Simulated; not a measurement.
# Run report: Si₁₆C₁₅ (charge +1), geometry relaxation (part 2 of 2)

Continued. System: Si₁₆C₁₅ (defect cell, 31 atoms in the cell, total charge +1). Method: DFT LDA, scalar-relativistic, plane waves, PAW, spin-polarised; cutoff 420 eV, 2×2×2 k-mesh, Gaussian smearing of 0.01 eV, collinear spins. The structure derives from a Materials Project entry. It belongs to a series of runs on one base structure; here: C vacancy (site b), charge +1, atoms relaxed at the host's cell, started again with a moment of 3 μB.

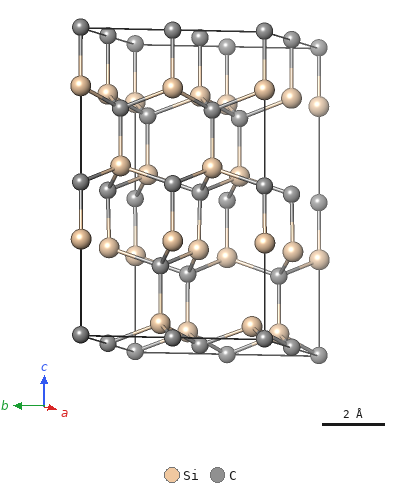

*The geometry at step 2 of the log (ball-and-stick view of the cell of the calculation, seen at an oblique angle).*

### Output, continued
```
  k-point 0 ↑: bands = ["-6.1133", "-5.0189", "-4.7939", "-2.7278", "-2.7221", "-2.6319", "-2.4392", "-2.1735", "-2.1679", "-1.9310", "-1.9255", "-1.9055", "-1.4764", "-1.1357", "-1.1276", "0.6147", "0.6351", "0.9117", "0.9135", "0.9850", "0.9881", "1.1178", "1.8713", "2.2261", "2.5570", "2.5606", "2.8521", "2.8529", "4.2904", "4.3837", "4.3859", "4.4442", "4.9993", "5.1654", "5.1730", "5.9809", "6.0058", "6.1901", "6.1918", "6.4325", "6.8603", "6.8652", "6.8715", "6.9368", "7.0147", "7.0213", "7.4214", "7.4237", "7.4327", "7.7157", "7.7253", "8.0664", "8.0715", "8.1660", "8.4238", "8.4253", "8.6143", "8.6150", "8.8262", "9.1786", "9.1805", "10.8853", "11.6117", "11.6189", "11.7382", "11.7391", "11.9788", "12.4065", "13.0380", "13.0642", "13.6933", "13.6938", "13.7898", "14.2244", "14.2259", "14.4032", "14.5933", "14.6685", "14.6718", "14.7393", "15.1794", "15.3275", "15.3305", "15.3498", "15.8585", "16.3774", "16.3821", "16.4147", "16.4250", "16.5540", "16.5704", "16.6363", "16.6454", "16.8422"]
  k-point 1 ↑: bands = ["-5.8554", "-5.7576", "-3.5848", "-3.5269", "-2.6039", "-2.5948", "-2.4666", "-2.4660", "-2.4304", "-2.0797", "-1.5540", "-1.5447", "-1.4257", "-1.4204", "-1.4096", "0.8174", "1.2027", "1.2045", "1.2199", "1.3489", "1.4010", "1.4020", "1.9214", "1.9246", "1.9487", "2.1159", "2.2612", "2.2652", "2.5212", "4.8397", "5.4430", "5.4448", "5.4907", "5.5606", "5.5637", "5.9206", "6.1783", "6.2947", "6.2957", "6.3193", "6.5986", "6.6054", "6.7469", "6.7607", "6.8668", "6.8677", "7.3175", "7.4240", "7.6823", "7.7559", "7.7588", "7.7810", "7.8716", "7.8781", "8.2854", "8.3087", "8.3098", "8.6969", "8.6973", "9.1477", "9.1488", "10.4112", "11.9219", "11.9241", "12.0141", "12.0214", "12.1664", "12.4821", "12.8374", "12.8504", "13.5562", "13.6928", "13.7123", "13.9107", "14.0364", "14.0478", "14.8046", "14.9781", "15.5234", "15.5296", "15.5831", "15.5861", "15.7542", "15.8797", "16.2943", "16.4411", "16.4482", "16.4892", "16.5000", "16.6685", "16.6840", "16.7185", "16.7490", "16.7554"]
  k-point 2 ↑: bands = ["-5.1326", "-4.9640", "-3.9901", "-3.9628", "-3.9248", "-3.6579", "-3.1385", "-2.8647", "-2.2083", "-2.1536", "-2.1192", "-1.8888", "-1.6752", "-1.1095", "-0.8254", "1.3176", "1.5629", "1.7409", "2.1691", "2.2436", "2.2728", "2.3276", "2.5493", "2.9034", "3.5572", "3.6559", "4.0146", "4.0238", "4.0747", "4.1848", "4.2474", "4.3809", "4.5661", "4.5938", "4.6643", "4.6737", "4.9041", "5.4787", "5.6090", "5.7674", "6.0706", "6.1559", "6.2015", "6.3466", "6.4591", "6.6753", "6.6935", "6.8165", "7.0283", "7.0357", "7.1335", "7.2257", "7.3823", "7.5680", "7.6336", "7.6560", "7.9272", "8.2080", "8.3908", "8.5157", "8.7502", "9.8878", "11.1697", "12.2875", "12.9828", "13.1317", "13.1773", "13.2973", "13.5790", "13.8332", "13.8750", "14.2182", "14.3328", "14.4555", "14.4755", "14.7547", "15.5024", "15.7492", "15.7734", "16.0323", "16.1831", "16.2429", "16.3948", "16.4558", "17.0017", "17.0947", "17.0994", "17.1424", "17.1858", "17.2293", "17.4333", "17.5241", "17.5618", "17.7362"]
  k-point 7 ↓: bands = ["-4.8791", "-4.7863", "-4.7608", "-4.5224", "-2.9165", "-2.8698", "-2.8284", "-2.8075", "-2.6616", "-2.6015", "-2.5744", "-1.9279", "-1.3164", "-1.2025", "-1.1650", "1.2161", "1.9428", "1.9795", "2.0986", "2.1164", "2.7496", "2.7858", "2.8373", "2.9120", "2.9226", "3.2061", "3.3898", "4.0503", "4.4754", "4.5056", "4.5351", "4.5546", "4.6414", "4.6943", "4.7246", "5.0471", "5.0801", "5.2889", "5.4305", "5.5096", "5.7447", "5.7840", "5.8098", "5.8157", "5.9829", "6.0962", "6.9667", "7.0324", "7.0774", "7.1296", "7.5134", "7.5583", "7.5937", "7.6921", "7.7991", "7.9915", "8.0771", "8.3107", "8.3967", "8.4527", "8.5293", "10.2086", "11.5131", "12.1926", "13.2469", "13.3004", "13.3213", "13.3257", "13.4129", "13.4357", "13.5176", "13.6277", "14.8587", "14.9640", "15.0495", "15.1927", "15.2662", "15.3030", "15.4073", "15.5991", "16.0922", "16.1983", "16.3004", "16.3271", "16.4060", "16.4238", "16.5113", "17.1522", "17.6622", "17.7173", "17.7218", "17.7932", "17.8442", "17.9152"]
--- Relaxed structure (2 steps of the walk, 2 accepted, 0 SCFs on fresh bases) ---
  F+E_penalty+E_count = -13398.20881688 eV   max|allowed force component| = 1.276e-2 eV/Å
  atoms:
    - { symbol: Si, position: [0.33511419479999993, 0.1685849468, 0.058565824999999995] }
    - { symbol: Si, position: [0.8351617842999997, 0.17025411579999988, 0.06178269339999999] }
    - { symbol: Si, position: [0.3315583065999999, 0.6667921007999998, 0.061569494999999995] }
    - { symbol: Si, position: [0.8351996190999998, 0.6669954545999999, 0.0617717641] }
    - { symbol: Si, position: [0.16683801659999997, 0.3351580085, 0.5627716113] }
    - { symbol: Si, position: [0.6676760045999998, 0.33487097509999986, 0.5626025611999999] }
    - { symbol: Si, position: [0.16681327899999995, 0.8337720672, 0.5627819008999999] }
    - { symbol: Si, position: [0.6672060053999997, 0.8346376737999999, 0.5611563600999999] }
    - { symbol: Si, position: [-0.008682434399999996, -0.0032903292999999986, 0.3131828723] }
    - { symbol: Si, position: [0.5028801979999998, -0.004370818400000032, 0.31266994859999997] }
    - { symbol: Si, position: [-0.0004521506999999999, 0.5008017833, 0.31392632969999995] }
    - { symbol: Si, position: [0.5029496223999999, 0.5093439643, 0.3126603725] }
    - { symbol: Si, position: [0.49987370729999986, 0.4994819909999999, 0.8116819049] }
    - { symbol: Si, position: [1.0005574032999998, 0.5013091912999998, 0.8115490144999999] }
    - { symbol: Si, position: [0.4998541442999999, 1.0024142257999997, 0.8116862014] }
    - { symbol: Si, position: [1.0031740106999998, 1.0026341226, 0.8119381952999999] }
    - { symbol: C, position: [0.8343282846999998, 0.17036876959999991, 0.24918398639999997] }
    - { symbol: C, position: [0.32940125939999987, 0.6656964950999998, 0.24891435649999996] }
    - { symbol: C, position: [0.8343916427999998, 0.6660736777, 0.2491763404] }
    - { symbol: C, position: [0.16753636709999994, 0.3347889595, 0.7507260512999999] }
    - { symbol: C, position: [0.6671487315999999, 0.3345815156, 0.7505583501999998] }
    - { symbol: C, position: [0.16751028049999997, 0.8348121436999999, 0.7507378101] }
    - { symbol: C, position: [0.6679285341999998, 0.8349819033999999, 0.7525205574] }
    - { symbol: C, position: [0.49930635029999987, 0.4992291404999999, 0.49928515659999995] }
    - { symbol: C, position: [1.0002853773999996, 0.5011932414999998, 0.5001807042] }
    - { symbol: C, position: [0.49928908709999986, 1.0021306265999999, 0.4992888885999999] }
    - { symbol: C, position: [1.0028637040999997, 1.0024829981, 0.49935278409999995] }
    - { symbol: C, position: [0.0018911951999999997, 0.0019930888, 1.0028141331999998] }
    - { symbol: C, position: [0.5006437723999999, 0.0016024585999999952, 1.0021885648999997] }
    - { symbol: C, position: [0.0004973776999999999, 0.5012723039999999, 0.9990903826999998] }
    - { symbol: C, position: [0.5006624330999999, 0.5010631818999999, 1.0021917947] }
--- Löwdin populations: 31 sites ---
  site symbol       q [e]    m [muB]
     0     Si      3.0524    -0.0024
     1     Si      2.9121     0.0011
     2     Si      2.9108     0.0005
     3     Si      2.9121     0.0011
     4     Si      2.9180     0.0003
     5     Si      2.9184     0.0003
     6     Si      2.9180     0.0003
     7     Si      2.9259     0.0026
     8     Si      3.1643     0.0394
     9     Si      3.1826     0.0760
    10     Si      2.8947     0.0022
    11     Si      3.1825     0.0760
    12     Si      2.9124     0.0004
    13     Si      2.9088     0.0001
    14     Si      2.9124     0.0004
    15     Si      2.9125    -0.0004
    16      C      4.9391     0.0008
    17      C      4.9392    -0.0003
    18      C      4.9391     0.0008
    19      C      4.9738    -0.0002
    20      C      4.9739    -0.0003
    21      C      4.9738    -0.0002
    22      C      4.9453     0.0189
    23      C      4.9403     0.0056
    24      C      4.9640    -0.0001
    25      C      4.9403     0.0056
    26      C      4.9399     0.0025
    27      C      4.9404     0.0004
    28      C      4.9418     0.0048
    29      C      4.9650     0.0000
    30      C      4.9418     0.0048
  spilling = 0.009790 (of n_electrons = 123.000000)
```

### File populations.tsv
```
# site	symbol	l	j	q_up	q_dn
# orbitals = lowdin
# n_electrons = 123.000000
# spilling = 0.009790
0	Si	0_3S	-	0.489150	0.489592
0	Si	1_3P	-	1.035843	1.037817
1	Si	0_3S	-	0.444994	0.444669
1	Si	1_3P	-	1.011632	1.010834
2	Si	0_3S	-	0.445069	0.444632
2	Si	1_3P	-	1.010567	1.010538
3	Si	0_3S	-	0.445000	0.444674
3	Si	1_3P	-	1.011634	1.010836
4	Si	0_3S	-	0.446104	0.445957
4	Si	1_3P	-	1.013077	1.012901
5	Si	0_3S	-	0.446090	0.445988
5	Si	1_3P	-	1.013259	1.013048
6	Si	0_3S	-	0.446108	0.445960
6	Si	1_3P	-	1.013079	1.012903
7	Si	0_3S	-	0.460418	0.458284
7	Si	1_3P	-	1.003823	1.003392
8	Si	0_3S	-	0.521334	0.510267
8	Si	1_3P	-	1.080546	1.052165
9	Si	0_3S	-	0.528881	0.508068
9	Si	1_3P	-	1.100415	1.045252
10	Si	0_3S	-	0.444779	0.443305
10	Si	1_3P	-	1.003680	1.002955
11	Si	0_3S	-	0.528842	0.508037
11	Si	1_3P	-	1.100414	1.045235
12	Si	0_3S	-	0.446721	0.446625
12	Si	1_3P	-	1.009649	1.009377
13	Si	0_3S	-	0.444104	0.444113
13	Si	1_3P	-	1.010384	1.010242
14	Si	0_3S	-	0.446716	0.446621
14	Si	1_3P	-	1.009647	1.009376
15	Si	0_3S	-	0.446906	0.446995
15	Si	1_3P	-	1.009131	1.009442
16	C	0_2S	-	0.573113	0.571157
16	C	1_2P	-	1.896815	1.897975
17	C	0_2S	-	0.573197	0.570182
17	C	1_2P	-	1.896255	1.899613
18	C	0_2S	-	0.573113	0.571156
18	C	1_2P	-	1.896816	1.897978
19	C	0_2S	-	0.564670	0.564698
19	C	1_2P	-	1.922143	1.922288
20	C	0_2S	-	0.564616	0.564683
20	C	1_2P	-	1.922197	1.922426
21	C	0_2S	-	0.564668	0.564697
21	C	1_2P	-	1.922146	1.922291
22	C	0_2S	-	0.572047	0.571292
22	C	1_2P	-	1.910076	1.891884
23	C	0_2S	-	0.566271	0.565894
23	C	1_2P	-	1.906667	1.901489
24	C	0_2S	-	0.562517	0.562550
24	C	1_2P	-	1.919440	1.919523
25	C	0_2S	-	0.566273	0.565896
25	C	1_2P	-	1.906657	1.901481
26	C	0_2S	-	0.566095	0.566031
26	C	1_2P	-	1.905087	1.902664
27	C	0_2S	-	0.568178	0.568134
27	C	1_2P	-	1.902212	1.901857
28	C	0_2S	-	0.568192	0.567608
28	C	1_2P	-	1.905100	1.900915
29	C	0_2S	-	0.562027	0.562052
29	C	1_2P	-	1.920505	1.920442
30	C	0_2S	-	0.568194	0.567610
30	C	1_2P	-	1.905100	1.900912
```

### Trajectory as extended XYZ (Å, eV, eV/Å), 2 frames, from step=1 to step=2
```
31
Lattice="3.0584 -5.2973 0.0000 -6.1168 0.0000 0.0000 0.0000 0.0000 -10.0121" Properties=species:S:1:pos:R:3:forces:R:3 step=1 energy=-13398.20882
Si   -0.0063   -1.7752   -0.5864    0.0017   0.0072  -0.0057
Si    1.5129   -4.4241   -0.6186    0.0015  -0.0021   0.0027
Si   -3.0646   -1.7564   -0.6164    0.0009   0.0005   0.0072
Si   -1.5255   -4.4243   -0.6185   -0.0011  -0.0005   0.0017
Si   -1.5398   -0.8838   -5.6346   -0.0003   0.0011  -0.0039
Si   -0.0063   -3.5369   -5.6329    0.0008  -0.0005  -0.0021
Si   -4.5899   -0.8837   -5.6347    0.0017  -0.0007  -0.0032
Si   -3.0648   -3.5344   -5.6184   -0.0001   0.0005  -0.0012
Si   -0.0064    0.0460   -3.1356    0.0005   0.0069  -0.0015
Si    1.5648   -2.6639   -3.1305   -0.0044  -0.0127  -0.0010
Si   -3.0647    0.0024   -3.1431   -0.0003   0.0061  -0.0080
Si   -1.5773   -2.6643   -3.1304    0.0054  -0.0113  -0.0030
Si   -1.5264   -2.6480   -8.1267    0.0008   0.0017   0.0015
Si   -0.0063   -5.3003   -8.1253    0.0004   0.0000  -0.0040
Si   -4.6028   -2.6479   -8.1267   -0.0007   0.0012   0.0024
Si   -3.0648   -5.3142   -8.1292    0.0005  -0.0008   0.0015
C     1.5096   -4.4197   -2.4949    0.0013  -0.0002  -0.0045
C    -3.0645   -1.7450   -2.4922   -0.0021   0.0010  -0.0036
C    -1.5223   -4.4201   -2.4948   -0.0008   0.0007  -0.0043
C    -1.5355   -0.8875   -7.5164    0.0008  -0.0005  -0.0004
C    -0.0062   -3.5341   -7.5147   -0.0011   0.0010   0.0010
C    -4.5941   -0.8874   -7.5165   -0.0005  -0.0013   0.0007
C    -3.0646   -3.5382   -7.5343   -0.0009   0.0026   0.0061
C    -1.5266   -2.6450   -4.9989    0.0033   0.0029   0.0045
C    -0.0064   -5.2989   -5.0079    0.0007  -0.0013   0.0043
C    -4.6028   -2.6449   -4.9990   -0.0042   0.0035   0.0035
C    -3.0649   -5.3125   -4.9996   -0.0002  -0.0008   0.0038
C    -0.0064   -0.0100  -10.0403    0.0008  -0.0008   0.0038
C     1.5214   -2.6521  -10.0341    0.0013  -0.0017  -0.0013
C    -3.0647   -0.0026  -10.0030   -0.0002   0.0007   0.0032
C    -1.5337   -2.6522  -10.0341   -0.0054  -0.0024  -0.0001
31
Lattice="3.0584 -5.2973 0.0000 -6.1168 0.0000 0.0000 0.0000 0.0000 -10.0121" Properties=species:S:1:pos:R:3:forces:R:3 step=2 energy=-13398.20882
Si   -0.0063   -1.7752   -0.5864    0.0017   0.0072  -0.0057
Si    1.5129   -4.4241   -0.6186    0.0015  -0.0020   0.0027
Si   -3.0646   -1.7564   -0.6164    0.0009   0.0005   0.0072
Si   -1.5255   -4.4243   -0.6185   -0.0011  -0.0005   0.0017
Si   -1.5398   -0.8838   -5.6346   -0.0003   0.0011  -0.0039
Si   -0.0063   -3.5369   -5.6329    0.0008  -0.0005  -0.0021
Si   -4.5899   -0.8837   -5.6347    0.0017  -0.0007  -0.0032
Si   -3.0648   -3.5344   -5.6184   -0.0001   0.0004  -0.0012
Si   -0.0064    0.0460   -3.1356    0.0005   0.0070  -0.0015
Si    1.5648   -2.6639   -3.1305   -0.0044  -0.0128  -0.0010
Si   -3.0647    0.0024   -3.1431   -0.0003   0.0061  -0.0080
Si   -1.5773   -2.6643   -3.1304    0.0054  -0.0113  -0.0030
Si   -1.5264   -2.6480   -8.1267    0.0008   0.0018   0.0015
Si   -0.0063   -5.3003   -8.1253    0.0004  -0.0001  -0.0040
Si   -4.6028   -2.6479   -8.1267   -0.0007   0.0013   0.0024
Si   -3.0648   -5.3142   -8.1292    0.0005  -0.0008   0.0015
C     1.5096   -4.4197   -2.4949    0.0013  -0.0002  -0.0045
C    -3.0645   -1.7450   -2.4922   -0.0021   0.0010  -0.0036
C    -1.5223   -4.4201   -2.4948   -0.0008   0.0008  -0.0043
C    -1.5355   -0.8875   -7.5164    0.0008  -0.0005  -0.0004
C    -0.0062   -3.5341   -7.5147   -0.0011   0.0010   0.0010
C    -4.5941   -0.8874   -7.5165   -0.0005  -0.0013   0.0007
C    -3.0646   -3.5382   -7.5343   -0.0009   0.0025   0.0061
C    -1.5266   -2.6450   -4.9989    0.0033   0.0029   0.0045
C    -0.0064   -5.2989   -5.0079    0.0007  -0.0013   0.0043
C    -4.6028   -2.6449   -4.9990   -0.0042   0.0035   0.0035
C    -3.0649   -5.3125   -4.9996   -0.0002  -0.0008   0.0038
C    -0.0064   -0.0100  -10.0403    0.0008  -0.0008   0.0038
C     1.5214   -2.6521  -10.0341    0.0013  -0.0017  -0.0013
C    -3.0647   -0.0026  -10.0030   -0.0002   0.0007   0.0032
C    -1.5337   -2.6522  -10.0341   -0.0054  -0.0024  -0.0001
```

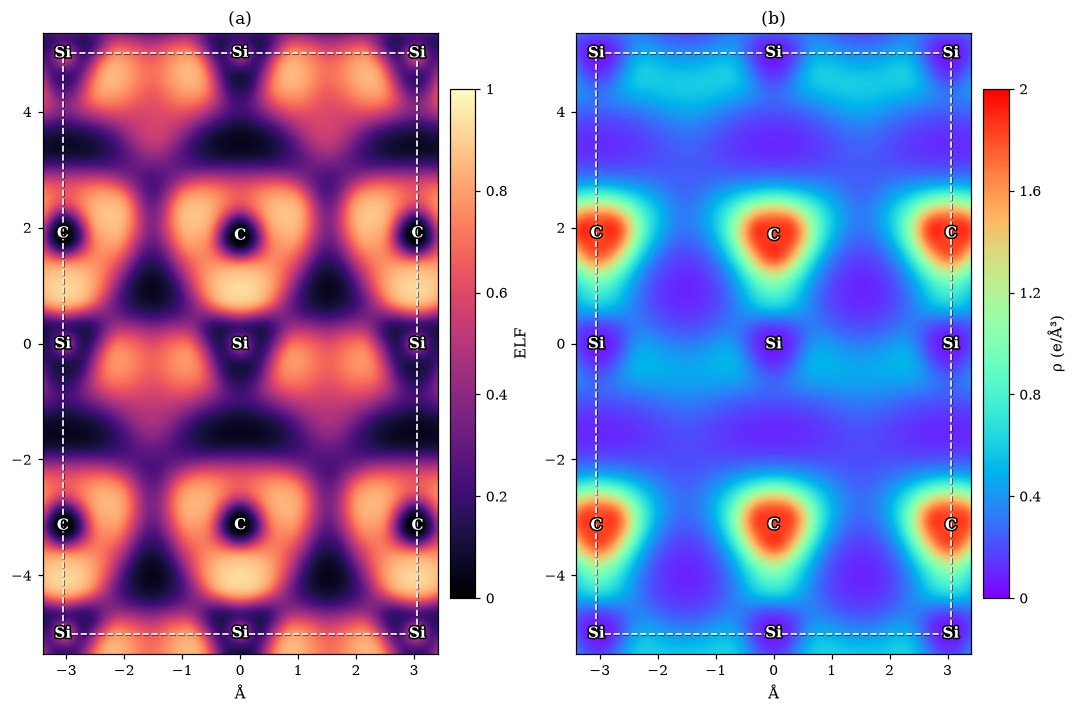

*(a) electron localisation function; (b) valence pseudo-density on the (100) plane of the calculation cell.*

The section cuts through Si and C sites. Si–C (1.88 Å): the density is about 0.88 e/Å³ at the midpoint; the ELF peaks at about 0.95 between the atoms (localised, shared-pair bonding). Away from the nuclei the density in this plane falls to 0.09 e/Å³ at its lowest. The plotted fields are those of the smooth pseudo-waves, so they aren't physical inside the PAW spheres.

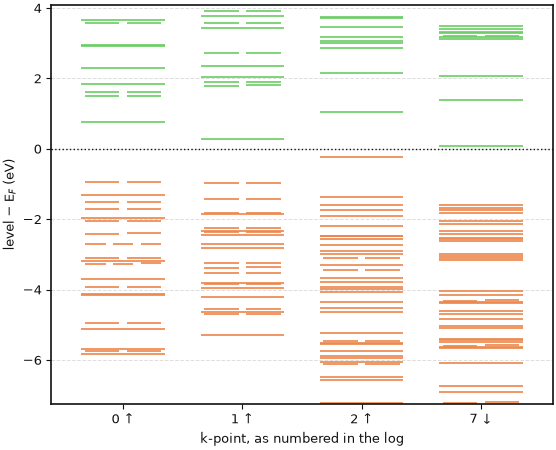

*Kohn–Sham levels near the Fermi level (dotted) at the few k-points that the log prints; levels within 0.02 eV of each other stand side by side.*

The system is metallic on the full mesh.

### Key numbers

```json
{"quantity": "outcome", "value": "converged"}
{"quantity": "electrons treated", "value": "123"}
{"quantity": "free energy", "value": "−13398.2088 eV"}
{"quantity": "Fermi energy", "value": "10.123 eV"}
{"quantity": "gap on the k-point mesh", "value": "none (metallic)"}
{"quantity": "net moment of the cell", "value": "0.25 μB"}
{"quantity": "integrated absolute moment", "value": "0.27 μB"}
{"quantity": "final volume", "value": "324.42 Å³"}
{"quantity": "largest force (length of the vector) at the end", "value": "0.014 eV/Å"}
{"quantity": "wall time", "value": "52 s (CPU time 3.4 min)"}
{"quantity": "peak memory", "value": "1.2 GiB"}
```

### Notes

The program warns: starting moments were lost or changed. The k-point mesh may be coarse for a cell of this size, so the results may not be converged.

Hardware used: 4 threads of Arm Neoverse N1. The machine was shared, and the program was a development build.
